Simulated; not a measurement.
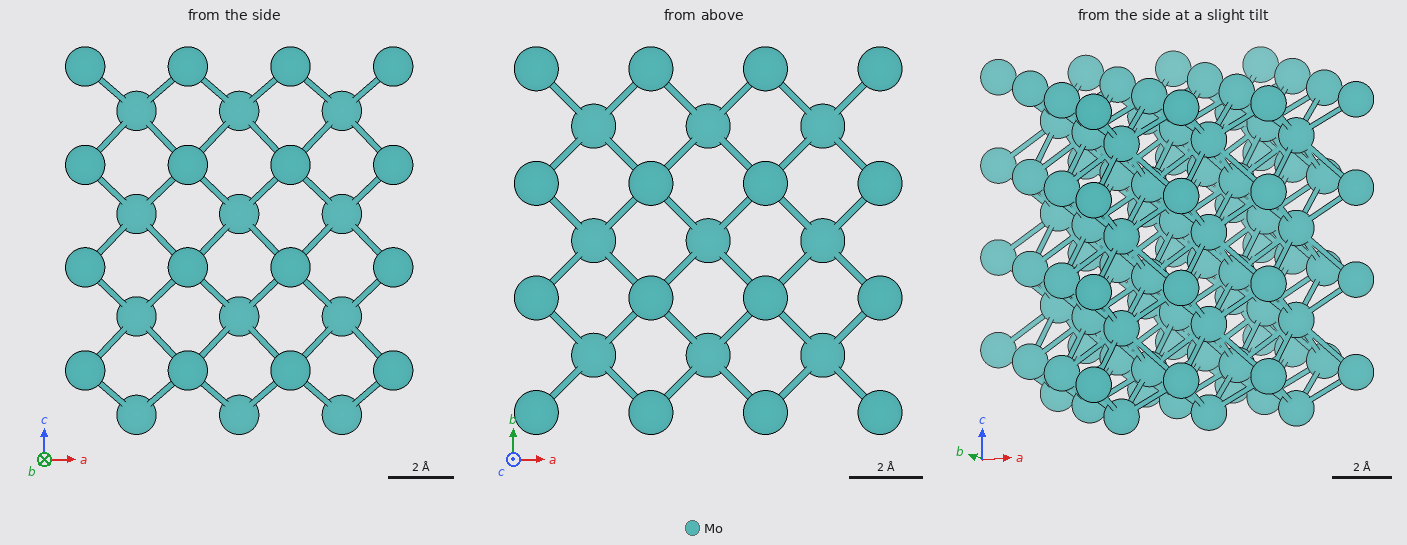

A ball-and-stick picture of a periodic slab, seen from the side, from above and from the side at a slight tilt. The surface normal points up in side views; the vacuum is left out. 3×3 cells are drawn in the plane, with atoms at the edges repeated.

The cell holds 8 Mo. The slab was cut from bulk Mo (Im-3m).

> Give the thickness from the bottom atom to the top atom.

About 11 Å from the lowest to the highest atom.

> Name the atomic layers in order from the top face down.

Eight planes: Mo / Mo / Mo / Mo / Mo / Mo / Mo / Mo.

> On which plane does the slab lie?

(1 0 0).

The calculation used DFT PBE, scalar-relativistic, plane waves, PAW, with 420 eV cutoff, an 11×11×1 k-point grid, Gaussian smearing of 0.1 eV, no spin polarisation.

> How much energy takes an electron from the Fermi level to the vacuum on each side?

3.82 eV on both faces.

Starting structure: a structure based on an entry of the Crystallography Open Database, from which, or from its relaxed cell, a slab was cut. The atoms were relaxed in a fixed cell with DFT PBE, scalar-relativistic, plane waves, PAW.

Run time: the PBE relaxation behind this (8 atoms in its input) took 5.4 min of wall time on one thread of Intel Xeon at 2.7 GHz, with a peak memory of 0.63 GiB. Command: `dft run input.yaml --threads 1 --pin off --max-ram 2560MiB --backend cpu --events-out ev --progress --plain --runs-dir out`. The host was shared, so the time is rough. The program was a development build.
